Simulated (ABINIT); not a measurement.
Optical-spectrum calculation of HfBe₂ (part 1 of 2)

HfBe₂ (3 atoms in the cell), computed with Kohn-Sham DFT of a periodic cell, LDA, PseudoDojo NC SR LDA v0.4.1 standard, no spin polarisation (ABINIT 10.8.3).

The structure derives from a Materials Project entry.

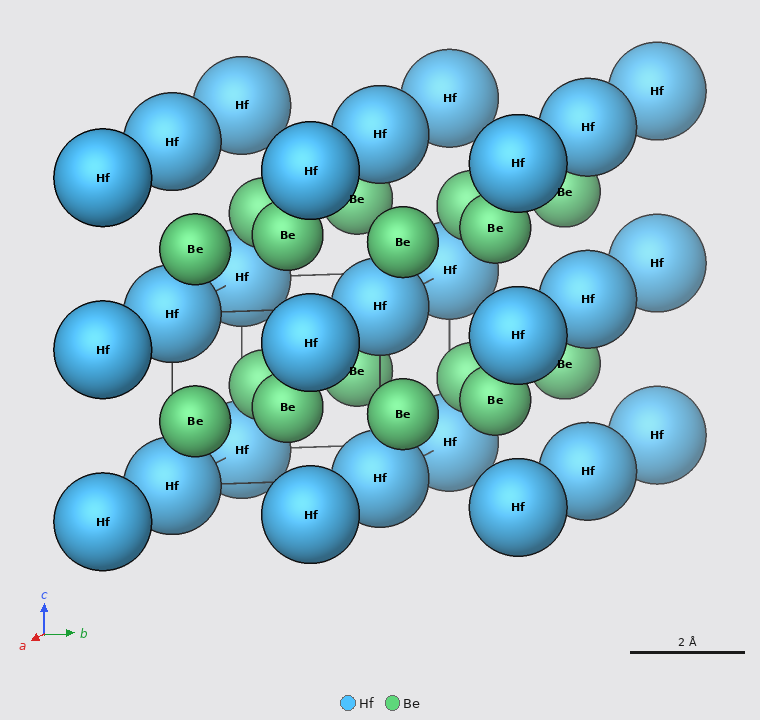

Fig. 1: The structure as given in the input (spheres-only view of the cell of the calculation, repeated 2 × 2 × 2, seen slightly off an axis). An atom can appear more than once, as a periodic image.

The input:
```
# Datasets
ndtset 3

# Pseudopotentials
pp_dirpath "./"
pseudos "Hf.upf, Be.upf"

# Structure
acell 7.0519867317 7.0519867256 5.8334897959
rprim
     1.0000000000     0.0000000000     0.0000000000
    -0.4999999991     0.8660254043     0.0000000000
     0.0000000000     0.0000000000     1.0000000000
ntypat 2
znucl 72 4
natom 3
typat 1 2 2
chkprim 0
chksymtnons 0
tolsym 1.0e-6
xred
            0.0            0.0            0.0
            2/3            1/3            1/2
            1/3            2/3            1/2

# Plane-wave basis
ecut 44.0
ecutsm 0.5

# k points
ngkpt 12 12 12
nshiftk 1
shiftk 0.0 0.0 0.5
istwfk *1

# Exchange and correlation
ixc 7

# Bands and occupations
occopt 4
tsmear 0.00367493

# SCF cycle
nstep 80

# Output
iomode 3
prteig 0
prtebands 0

# Dataset 1: ground state
nband1 14
tolvrs1 1.0e-12
prtden1 1
prtwf1 0
kptopt1 1

# Dataset 2: empty bands at fixed density
iscf2 -3
getden2 1
nband2 26
nbdbuf2 4
tolwfr2 1.0e-12
nstep2 120
prtden2 0
kptopt2 1

# Dataset 3: wave functions and velocity matrix elements in the full zone
optdriver3 8
wfk_task3 "wfk_optics_fullbz"
getwfk3 2
nband3 22
kptopt3 1
prtevk3 1
inclvkb3 2
```

File optic.abi:
```
&FILES
 ddkfile_1 = 'runo_DS3_1_EVK.nc',
 ddkfile_2 = 'runo_DS3_2_EVK.nc',
 ddkfile_3 = 'runo_DS3_3_EVK.nc',
 wfkfile = 'runo_DS3_WFK.nc'
/
&PARAMETERS
 broadening = 0.007350,
 domega = 0.002,
 maxomega = 0.8,
 scissor = 0.000000,
 tolerance = 0.002
/
&COMPUTATIONS
 num_lin_comp = 2,
 lin_comp = 11,33,
 num_nonlin_comp = 0
/
```

Hardware: 1 thread of Arm Neoverse V1, 112 GiB of memory available, shared host.

Launch command:
```bash
abinit run.abi > log 2>&1
optic optic.abi > optic.log 2>&1
```

What the program printed:
```
.Version 10.8.3 of ABINIT
 DATASET    1 : space group P6/m m m (#191); Bravais hP (primitive hexag.)
================================================================================
 Values of the parameters that define the memory need for DATASET  1.
     intxc =       0    ionmov =       0      iscf =       7    lmnmax =       8
     lnmax =       8     mgfft =      45  mpssoang =       4    mqgrid =    3001
     natom =       3  nloc_mem =       1    nspden =       1   nspinor =       1
    nsppol =       1      nsym =      24    n1xccc =    2501    ntypat =       2
    occopt =       4   xclevel =       1
       mpw =        3530          nfft =       72900          nkpt =         114
================================================================================
================================================================================

 DATASET    2 : space group P6/m m m (#191); Bravais hP (primitive hexag.)
================================================================================
 Values of the parameters that define the memory need for DATASET  2.
     intxc =       0    ionmov =       0      iscf =      -3    lmnmax =       8
     lnmax =       8     mgfft =      45  mpssoang =       4    mqgrid =    3001
     natom =       3  nloc_mem =       1    nspden =       1   nspinor =       1
    nsppol =       1      nsym =      24    n1xccc =    2501    ntypat =       2
    occopt =       4   xclevel =       1
       mpw =        3530          nfft =       72900          nkpt =         114
================================================================================
================================================================================

 DATASET    3 : space group P6/m m m (#191); Bravais hP (primitive hexag.)
================================================================================
 Values of the parameters that define the memory need for DATASET  3.
     intxc =       0    ionmov =       0      iscf =       7    lmnmax =       8
     lnmax =       8     mgfft =      45  mpssoang =       4    mqgrid =    3001
     natom =       3  nloc_mem =       1    nspden =       1   nspinor =       1
    nsppol =       1      nsym =      24    n1xccc =    2501    ntypat =       2
    occopt =       4   xclevel =       1
       mpw =        3530          nfft =       72900          nkpt =         114
================================================================================
================================================================================

--------------------------------------------------------------------------------
------------- Echo of variables that govern the present computation ------------
--------------------------------------------------------------------------------
 -outvars: echo values of preprocessed input variables --------
            acell      7.0519867317E+00  7.0519867256E+00  5.8334897959E+00 Bohr
              amu      1.78490000E+02  9.01218200E+00
          chkprim           0
      chksymtnons           0
             ecut      4.40000000E+01 Hartree
           ecutsm      5.00000000E-01 Hartree
           getden1          0
           getden2          1
           getden3          0
           getwfk1          0
           getwfk2          0
           getwfk3          2
             iscf1          7
             iscf2         -3
             iscf3          7
              ixc           7
           jdtset        1    2    3
                       outvar_i_n : Printing only first  50 k-points.
         kptrlatt       12    0    0      0   12    0      0    0   12
          kptrlen      7.00018776E+01
            natom           3
            nband1         14
            nband2         26
            nband3         22
           nbdbuf1          0
           nbdbuf2          4
           nbdbuf3          0
           ndtset           3
            ngfft          45      45      36
             nkpt         114
            nstep1         80
            nstep2        120
            nstep3         80
             nsym          24
           ntypat           2
                       prtocc : prtvol=0, do not print more k-points.
                       prtocc : prtvol=0, do not print more k-points.
                       prtocc : prtvol=0, do not print more k-points.
           occopt           4
        optdriver1          0
        optdriver2          0
        optdriver3          8
           prtden1          1
           prtden2          0
           prtden3          1
        prtebands           0
           prteig           0
           prtevk1          0
           prtevk2          0
           prtevk3          1
            prtwf1          0
            prtwf2          1
            prtwf3          1
            rprim      1.0000000000E+00  0.0000000000E+00  0.0000000000E+00
                      -4.9999999910E-01  8.6602540430E-01  0.0000000000E+00
                       0.0000000000E+00  0.0000000000E+00  1.0000000000E+00
           shiftk      0.00000000E+00  0.00000000E+00  5.00000000E-01
          spgroup         191
           tolsym      1.00000000E-06
           tolvrs1     1.00000000E-12
           tolvrs2     0.00000000E+00
           tolvrs3     0.00000000E+00
           tolwfr1     0.00000000E+00
           tolwfr2     1.00000000E-12
           tolwfr3     0.00000000E+00
           tsmear      3.67493000E-03 Hartree
            typat      1  2  2
         wfk_task1          0
         wfk_task2          0
         wfk_task3          7
                       outvars : Printing only first  50 k-points.
           xangst      0.0000000000E+00  0.0000000000E+00  0.0000000000E+00
                       1.8658753354E+00  1.0772636259E+00  1.5434749290E+00
                       3.3150441618E-09  2.1545272518E+00  1.5434749290E+00
            xcart      0.0000000000E+00  0.0000000000E+00  0.0000000000E+00
                       3.5259933690E+00  2.0357332184E+00  2.9167448979E+00
                       6.2645255611E-09  4.0714664368E+00  2.9167448979E+00
             xred      0.0000000000E+00  0.0000000000E+00  0.0000000000E+00
                       6.6666666667E-01  3.3333333333E-01  5.0000000000E-01
                       3.3333333333E-01  6.6666666667E-01  5.0000000000E-01
            znucl       72.00000    4.00000

================================================================================

 chkinp: Checking input parameters for consistency, jdtset=   1.

 chkinp: Checking input parameters for consistency, jdtset=   2.

 chkinp: Checking input parameters for consistency, jdtset=   3.

================================================================================
== DATASET  1 ==================================================================

--- !DatasetInfo
iteration_state: {dtset: 1, }
dimensions: {natom: 3, nkpt: 114, mband: 14, nsppol: 1, nspinor: 1, nspden: 1, mpw: 3530, }
cutoff_energies: {ecut:  44.0, pawecutdg:  -1.0, }
electrons: {nelect:   2.00000000E+01, charge:   0.00000000E+00, occopt:   4.00000000E+00, tsmear:   3.67493000E-03, }
meta: {optdriver: 0, ionmov: 0, optcell: 0, iscf: 7, paral_kgb: 0, }
...

 Exchange-correlation functional for the present dataset will be:
  LDA: Perdew-Wang 92 LSD fit to Ceperley-Alder data - ixc=7
  J.P.Perdew and Y.Wang, PRB 45, 13244 (1992)

 Real(R)+Recip(G) space primitive vectors, cartesian coordinates (Bohr,Bohr^-1):
 R(1)=  7.0519867  0.0000000  0.0000000  G(1)=  0.1418040  0.0818706  0.0000000
 R(2)= -3.5259934  6.1071997  0.0000000  G(2)=  0.0000000  0.1637412  0.0000000
 R(3)=  0.0000000  0.0000000  5.8334898  G(3)=  0.0000000  0.0000000  0.1714240
 Unit cell volume ucvol=  2.5123610E+02 bohr^3
 Angles (23,13,12)=  9.00000000E+01  9.00000000E+01  1.20000000E+02 degrees

 getcut: wavevector=  0.0000  0.0000  0.0000  ngfft=  45  45  36
         ecut(hartree)=     44.000   => boxcut(ratio)=   2.06672

--- Pseudopotential description ------------------------------------------------
- pspini: atom type   1  psp file is ./Hf.upf
  72.00000  12.00000  180309                  znucl, zion, pspdat
12 -1012 3 -1 1618                            pspcod,pspxc,lmax,lloc,mmax
     nproj     2     2     2     2

- pspini: atom type   2  psp file is ./Be.upf
   4.00000   4.00000  180309                  znucl, zion, pspdat
12 -1012 1 -1 1358                            pspcod,pspxc,lmax,lloc,mmax
     nproj     2     2     0     0

   5.48444206E+02                                ecore*ucvol(ha*bohr**3)
--------------------------------------------------------------------------------

================================================================================

--- !BeginCycle
iteration_state: {dtset: 1, }
solver: {iscf: 7, nstep: 80, nline: 4, wfoptalg: 0, }
tolerances: {tolvrs: 1.00E-12, }
...

     iter   Etot(hartree)      deltaE(h)  residm     vres2
 ETOT  1  -84.035086408588    -8.404E+01 1.754E-01 4.166E+02
 ETOT  2  -84.115733716243    -8.065E-02 2.729E-02 6.802E+01
 ETOT  3  -84.122966650399    -7.233E-03 2.169E-03 2.075E-01
 ETOT  4  -84.122993066189    -2.642E-05 3.647E-03 8.282E-04
 ETOT  5  -84.122993157195    -9.101E-08 9.991E-04 7.132E-06
 ETOT  6  -84.122993158161    -9.659E-10 8.919E-04 1.095E-07
 ETOT  7  -84.122993158172    -1.134E-11 5.552E-04 7.451E-10
 ETOT  8  -84.122993158173    -7.105E-13 1.108E-03 3.879E-12
 ETOT  9  -84.122993158173     1.279E-13 3.503E-04 7.615E-14

 At SCF step    9       vres2   =  7.61E-14 < tolvrs=  1.00E-12 =>converged.

 Cartesian components of stress tensor (hartree/bohr^3)
  sigma(1 1)=  2.16640281E-05  sigma(3 2)=  0.00000000E+00
  sigma(2 2)=  2.16640328E-05  sigma(3 1)=  0.00000000E+00
  sigma(3 3)= -4.79153056E-05  sigma(2 1)= -1.34025400E-11
```
